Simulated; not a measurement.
**Single-point calculation of TiIn$_{12}$Ga$_{3}$N$_{16}$ (charge +1) (part 2 of 2)**

TiIn$_{12}$Ga$_{3}$N$_{16}$ (defect cell, 32 atoms in the cell, total charge +1); DFT PBE, scalar-relativistic, plane waves, PAW, spin-polarised; cutoff 420 eV, 3×3×1 k-mesh, Gaussian smearing of 0.05 eV, collinear spins. The structure derives from a Materials Project entry.

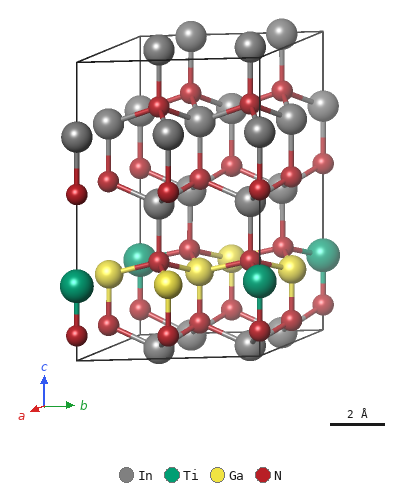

Fig. 1: The structure as given in the input (ball-and-stick view of the cell of the calculation, seen slightly off an axis).

Output, continued:
```
--- Forces (eV/Å), atoms counted from 1 ---
  atom   1  In     0.00035755     0.00001436     0.01845483
  atom   2  In    -0.00316406    -0.00174007     0.00598178
  atom   3  In    -0.00001350     0.00376887     0.00518986
  atom   4  In     0.00320848    -0.00197829     0.00549605
  atom   5  In    -0.00003377     0.01990362     0.03031528
  atom   6  In     0.01746506    -0.01002465     0.03023310
  atom   7  In     0.00035246     0.00009869     0.02401247
  atom   8  In    -0.01750632    -0.01003254     0.03023235
  atom   9  In    -0.00002867    -0.00184461     0.04840025
  atom  10  In    -0.00156846     0.00070521     0.04822306
  atom  11  In     0.00013772     0.00010186     0.04471215
  atom  12  In     0.00171567     0.00087433     0.04854727
  atom  13  Ti     0.00022595     0.00026519    -0.11647633
  atom  14  Ga     0.00949190     0.00566616    -0.11117251
  atom  15  Ga    -0.00088848    -0.00969266    -0.11096049
  atom  16  Ga    -0.00955404     0.00633518    -0.11181272
  atom  17  N     -0.00008267    -0.00003822    -0.06753552
  atom  18  N     -0.00621955    -0.00340418     0.00132422
  atom  19  N     -0.00008173     0.00651897     0.00087860
  atom  20  N      0.00574564    -0.00331970     0.00191265
  atom  21  N      0.00010393     0.00008900    -0.00490434
  atom  22  N      0.00674978     0.00370430     0.00182190
  atom  23  N      0.00013667    -0.00765302     0.00238582
  atom  24  N     -0.00668659     0.00377664     0.00232366
  atom  25  N      0.00005192     0.08042983     0.06715168
  atom  26  N      0.06963672    -0.04012369     0.06768077
  atom  27  N     -0.00020291    -0.00096015     0.04734569
  atom  28  N     -0.06933564    -0.04132588     0.06726407
  atom  29  N     -0.00003933    -0.01549749    -0.02412307
  atom  30  N     -0.01336515     0.00768097    -0.02430588
  atom  31  N     -0.00000259     0.00004131    -0.00412377
  atom  32  N      0.01339362     0.00766150    -0.02447859
  max |Σ_I F_I| component: 5.71e-6 eV/Å
--- Band table (eV; the first three rows and the last of 10) ---
  k-point 0 ↑: bands = ["-47.6582", "-23.9704", "-23.9169", "-23.9169", "-5.7719", "-5.7719", "-5.7328", "-5.5352", "-5.5267", "-5.5267", "-5.5072", "-5.4841", "-5.4841", "-5.4679", "-5.4147", "-5.3852", "-5.3316", "-5.2012", "-5.1837", "-5.1836", "-4.6142", "-4.6141", "-4.5803", "-4.5802", "-4.5654", "-4.5654", "-4.5337", "-4.5336", "-4.5039", "-4.4941", "-4.4940", "-4.3451", "-4.1745", "-4.1744", "-4.1397", "-4.1397", "-4.0931", "-4.0814", "-4.0814", "-4.0441",
      "-4.0378", "-4.0378", "-3.9909", "-3.9881", "-3.9881", "-3.9822", "-3.9822", "-3.9745", "-3.9565", "-3.9565", "-3.9364", "-3.9295", "-3.9295", "-3.9019", "-3.9019", "-3.9018", "-3.8248", "-3.8055", "-3.8055", "-3.7737", "-3.7737", "-3.7734", "-3.7733", "-3.7532", "-3.7532", "-3.7352", "-3.7236", "-3.7134", "-3.7063", "-3.7063", "-3.6960", "-3.6732", "-3.6732", "-3.6586", "-3.6585", "-3.6301", "-3.6301", "-3.6173", "-3.5728", "-3.5721",
      "-3.5721", "-3.4602", "-2.9170", "-2.9169", "-2.6976", "-2.4206", "-2.1780", "-2.1331", "-2.1331", "-1.9185", "-1.9177", "-1.9177", "-1.6922", "-1.6922", "-1.6859", "3.2623", "3.2626", "3.3295", "3.7025", "3.7026", "3.8042", "3.9503", "3.9558", "3.9558", "4.3393", "4.6860", "4.6860", "5.0317", "5.3727", "5.7107", "5.7108", "5.7629", "6.3148", "6.6642", "6.7718", "6.7720", "6.8559", "7.0373", "7.0374", "7.1240",
      "7.1242", "7.4983", "7.5438", "7.5633", "7.5635", "7.5843", "7.5844", "7.6515", "7.6515", "7.6887", "7.7408", "7.7410", "7.8023", "8.2562", "8.2562", "8.3916", "8.6307", "8.6308", "8.8221", "8.8256", "8.8256", "9.2066", "9.2066", "9.2841", "11.3994", "11.3994", "11.4498", "11.7458", "12.2015", "12.2017", "12.2413", "12.3980", "12.7256", "12.7256", "12.8493", "13.1523", "13.1524", "13.2154", "13.2786", "13.2787",
      "13.6432", "14.0773", "14.0774", "14.3383", "14.4829", "14.4831", "14.8045", "15.5162", "15.5164", "15.6905", "15.6907", "15.7090", "15.7668", "16.0243", "16.2330", "16.5216"]
  k-point 1 ↑: bands = ["-47.6582", "-23.9704", "-23.9170", "-23.9169", "-5.7604", "-5.7517", "-5.7221", "-5.5189", "-5.5106", "-5.5003", "-5.4811", "-5.4680", "-5.4594", "-5.4377", "-5.4186", "-5.3744", "-5.3410", "-5.2050", "-5.1769", "-5.1540", "-4.6071", "-4.5900", "-4.5821", "-4.5711", "-4.5553", "-4.5551", "-4.5351", "-4.5348", "-4.5207", "-4.5009", "-4.4827", "-4.3332", "-4.2192", "-4.1654", "-4.0926", "-4.0881", "-4.0798", "-4.0359", "-4.0292", "-4.0286",
      "-4.0235", "-3.9940", "-3.9894", "-3.9817", "-3.9759", "-3.9657", "-3.9654", "-3.9567", "-3.9500", "-3.9417", "-3.9248", "-3.9167", "-3.9096", "-3.9026", "-3.8943", "-3.8803", "-3.8648", "-3.8458", "-3.8302", "-3.8130", "-3.7964", "-3.7907", "-3.7810", "-3.7803", "-3.7700", "-3.7558", "-3.7530", "-3.7398", "-3.7379", "-3.7350", "-3.7196", "-3.7055", "-3.7038", "-3.6920", "-3.6897", "-3.6783", "-3.6307", "-3.6157", "-3.6151", "-3.6085",
      "-3.3474", "-3.2720", "-3.1588", "-2.9482", "-2.8180", "-2.6803", "-2.4655", "-2.2654", "-2.1527", "-2.0701", "-1.9407", "-1.9377", "-1.7446", "-1.5701", "-1.5660", "3.4744", "3.6010", "3.6942", "4.0266", "4.0562", "4.2936", "4.2988", "4.4314", "4.4997", "4.6336", "4.8089", "4.9003", "5.1345", "5.2857", "5.6562", "5.6939", "5.8600", "6.0878", "6.1845", "6.2912", "6.6296", "6.6791", "6.7130", "6.7908", "6.8856",
      "6.9702", "7.0347", "7.2836", "7.2853", "7.3638", "7.4058", "7.5812", "7.6371", "7.6408", "7.7294", "7.7510", "7.7966", "7.8393", "7.8788", "7.9331", "7.9442", "7.9883", "8.0537", "8.2750", "8.4839", "8.5886", "8.6894", "8.9834", "10.7273", "11.2776", "11.6018", "11.7776", "12.3007", "12.3846", "12.4214", "12.6849", "12.7542", "12.9405", "13.1966", "13.3241", "13.3420", "13.5272", "13.5654", "13.7141", "13.7911",
      "13.9693", "14.3492", "14.5216", "14.8329", "14.9200", "15.0079", "15.3094", "15.4847", "15.6427", "15.7393", "15.7604", "15.7615", "15.9101", "15.9553", "16.1711", "16.2822"]
  k-point 2 ↑: bands = ["-47.6582", "-23.9704", "-23.9170", "-23.9169", "-5.7604", "-5.7516", "-5.7221", "-5.5189", "-5.5106", "-5.5003", "-5.4811", "-5.4680", "-5.4594", "-5.4377", "-5.4186", "-5.3744", "-5.3410", "-5.2050", "-5.1769", "-5.1540", "-4.6071", "-4.5900", "-4.5821", "-4.5711", "-4.5553", "-4.5552", "-4.5351", "-4.5348", "-4.5207", "-4.5009", "-4.4827", "-4.3332", "-4.2192", "-4.1653", "-4.0926", "-4.0881", "-4.0798", "-4.0359", "-4.0292", "-4.0286",
      "-4.0235", "-3.9940", "-3.9894", "-3.9817", "-3.9759", "-3.9657", "-3.9654", "-3.9567", "-3.9500", "-3.9417", "-3.9248", "-3.9167", "-3.9096", "-3.9026", "-3.8943", "-3.8803", "-3.8648", "-3.8458", "-3.8302", "-3.8130", "-3.7964", "-3.7907", "-3.7810", "-3.7803", "-3.7700", "-3.7558", "-3.7530", "-3.7398", "-3.7379", "-3.7350", "-3.7196", "-3.7055", "-3.7038", "-3.6920", "-3.6897", "-3.6783", "-3.6307", "-3.6157", "-3.6150", "-3.6085",
      "-3.3474", "-3.2720", "-3.1588", "-2.9483", "-2.8180", "-2.6803", "-2.4655", "-2.2654", "-2.1527", "-2.0701", "-1.9407", "-1.9377", "-1.7446", "-1.5701", "-1.5660", "3.4745", "3.6010", "3.6942", "4.0266", "4.0562", "4.2936", "4.2988", "4.4314", "4.4997", "4.6336", "4.8089", "4.9003", "5.1345", "5.2857", "5.6562", "5.6939", "5.8600", "6.0877", "6.1845", "6.2911", "6.6296", "6.6791", "6.7130", "6.7908", "6.8856",
      "6.9703", "7.0347", "7.2837", "7.2853", "7.3638", "7.4059", "7.5812", "7.6372", "7.6407", "7.7294", "7.7510", "7.7967", "7.8393", "7.8788", "7.9331", "7.9442", "7.9883", "8.0537", "8.2750", "8.4839", "8.5886", "8.6894", "8.9834", "10.7273", "11.2776", "11.6017", "11.7776", "12.3007", "12.3846", "12.4214", "12.6850", "12.7542", "12.9405", "13.1966", "13.3240", "13.3420", "13.5272", "13.5654", "13.7141", "13.7911",
      "13.9693", "14.3492", "14.5216", "14.8329", "14.9200", "15.0079", "15.3094", "15.4847", "15.6427", "15.7393", "15.7605", "15.7615", "15.9101", "15.9554", "16.1710", "16.2822"]
  k-point 4 ↓: bands = ["-47.6582", "-23.9704", "-23.9169", "-23.9169", "-5.7604", "-5.7517", "-5.7221", "-5.5189", "-5.5106", "-5.5003", "-5.4811", "-5.4680", "-5.4593", "-5.4377", "-5.4186", "-5.3744", "-5.3410", "-5.2049", "-5.1770", "-5.1540", "-4.6070", "-4.5900", "-4.5821", "-4.5710", "-4.5553", "-4.5552", "-4.5352", "-4.5348", "-4.5206", "-4.5010", "-4.4827", "-4.3332", "-4.2191", "-4.1654", "-4.0926", "-4.0881", "-4.0798", "-4.0359", "-4.0292", "-4.0286",
      "-4.0235", "-3.9940", "-3.9894", "-3.9817", "-3.9759", "-3.9657", "-3.9654", "-3.9567", "-3.9501", "-3.9417", "-3.9248", "-3.9167", "-3.9096", "-3.9026", "-3.8943", "-3.8803", "-3.8648", "-3.8458", "-3.8302", "-3.8130", "-3.7964", "-3.7907", "-3.7810", "-3.7803", "-3.7701", "-3.7558", "-3.7530", "-3.7398", "-3.7379", "-3.7350", "-3.7196", "-3.7055", "-3.7038", "-3.6920", "-3.6897", "-3.6783", "-3.6307", "-3.6157", "-3.6151", "-3.6085",
      "-3.3474", "-3.2720", "-3.1588", "-2.9483", "-2.8180", "-2.6803", "-2.4655", "-2.2654", "-2.1527", "-2.0701", "-1.9407", "-1.9377", "-1.7446", "-1.5701", "-1.5660", "3.4747", "3.6010", "3.6941", "4.0266", "4.0562", "4.2935", "4.2988", "4.4314", "4.4997", "4.6336", "4.8089", "4.9002", "5.1345", "5.2857", "5.6561", "5.6939", "5.8600", "6.0877", "6.1845", "6.2911", "6.6297", "6.6790", "6.7130", "6.7907", "6.8856",
      "6.9703", "7.0347", "7.2837", "7.2853", "7.3638", "7.4059", "7.5812", "7.6372", "7.6407", "7.7294", "7.7509", "7.7967", "7.8393", "7.8787", "7.9332", "7.9442", "7.9883", "8.0537", "8.2751", "8.4839", "8.5886", "8.6894", "8.9834", "10.7273", "11.2776", "11.6017", "11.7777", "12.3007", "12.3847", "12.4214", "12.6850", "12.7541", "12.9405", "13.1966", "13.3240", "13.3420", "13.5272", "13.5655", "13.7141", "13.7913",
      "13.9692", "14.3491", "14.5217", "14.8329", "14.9200", "15.0080", "15.3093", "15.4847", "15.6428", "15.7393", "15.7605", "15.7614", "15.9101", "15.9554", "16.1711", "16.2822"]
--- Löwdin populations: 32 sites ---
  site symbol       q [e]    m [muB]
     0     In     12.0915    -0.0000
     1     In     12.0873    -0.0000
     2     In     12.0873    -0.0000
     3     In     12.0873    -0.0000
     4     In     12.0742     0.0000
     5     In     12.0742     0.0000
     6     In     12.0579    -0.0000
     7     In     12.0742     0.0000
     8     In     12.1170     0.0000
     9     In     12.1170     0.0000
    10     In     12.0943    -0.0000
    11     In     12.1170     0.0000
    12     Ti     10.7337     0.0000
    13     Ga     12.2839     0.0000
    14     Ga     12.2839     0.0000
    15     Ga     12.2839     0.0000
    16      N      5.7531    -0.0000
    17      N      5.8074     0.0000
    18      N      5.8074     0.0000
    19      N      5.8074     0.0000
    20      N      5.8382     0.0000
    21      N      5.8292     0.0000
    22      N      5.8292     0.0000
    23      N      5.8292     0.0000
    24      N      5.7319    -0.0000
    25      N      5.7319    -0.0000
    26      N      5.7174     0.0000
    27      N      5.7319    -0.0000
    28      N      5.8268     0.0000
    29      N      5.8268     0.0000
    30      N      5.8293     0.0000
    31      N      5.8268     0.0000
  spilling = 0.002137 (of n_electrons = 286.000000)
--- Bader charges: 32 sites ---
  site symbol  charge [e]  shift [e]    m [muB]
     0     In      1.4675     0.0012     0.0000
     1     In      1.4704     0.0012     0.0000
     2     In      1.4704     0.0012     0.0000
     3     In      1.4704     0.0012     0.0000
     4     In      1.4930     0.0012     0.0000
     5     In      1.4929     0.0012     0.0000
     6     In      1.4933     0.0014     0.0000
     7     In      1.4930     0.0012     0.0000
     8     In      1.4481     0.0011     0.0000
     9     In      1.4481     0.0011     0.0000
    10     In      1.4573     0.0012     0.0000
    11     In      1.4481     0.0011     0.0000
    12     Ti      1.9793     0.0036     0.0000
    13     Ga      1.5056     0.0072     0.0000
    14     Ga      1.5055     0.0072     0.0000
    15     Ga      1.5055     0.0072     0.0000
    16      N     -1.4403     0.0020     0.0000
    17      N     -1.4561     0.0043     0.0000
    18      N     -1.4561     0.0043     0.0000
    19      N     -1.4561     0.0043     0.0000
    20      N     -1.4390     0.0014     0.0000
    21      N     -1.4282     0.0014     0.0000
    22      N     -1.4282     0.0014     0.0000
    23      N     -1.4282     0.0014     0.0000
    24      N     -1.4846     0.0027     0.0000
    25      N     -1.4846     0.0027     0.0000
    26      N     -1.4573     0.0052     0.0000
    27      N     -1.4846     0.0027     0.0000
    28      N     -1.4254     0.0014     0.0000
    29      N     -1.4254     0.0014     0.0000
    30      N     -1.4293     0.0015     0.0000
    31      N     -1.4254     0.0014     0.0000
  estimated error of the sums over rays = 6.4e-4 e
```

Results in brief:

| quantity | value |
| --- | --- |
| outcome | converged |
| electrons treated | 286 |
| free energy | −87178.3727 eV |
| Fermi energy | 9.253 eV |
| gap on the k-point mesh | 0.08 eV |
| net moment of the cell | 0.00 μB |
| integrated absolute moment | 0.00 μB |
| largest force (length of the vector) | 0.116 eV/Å |
| hardware | 4 threads of Arm Neoverse V2, 24 GiB of memory available, shared host |
| wall time | 2.4 min (CPU time 9.6 min) |
| peak memory | 2.2 GiB |

Warnings of the run: starting moments were lost or changed. The k-point mesh may be coarse for a cell of this size, so the results may not be converged.
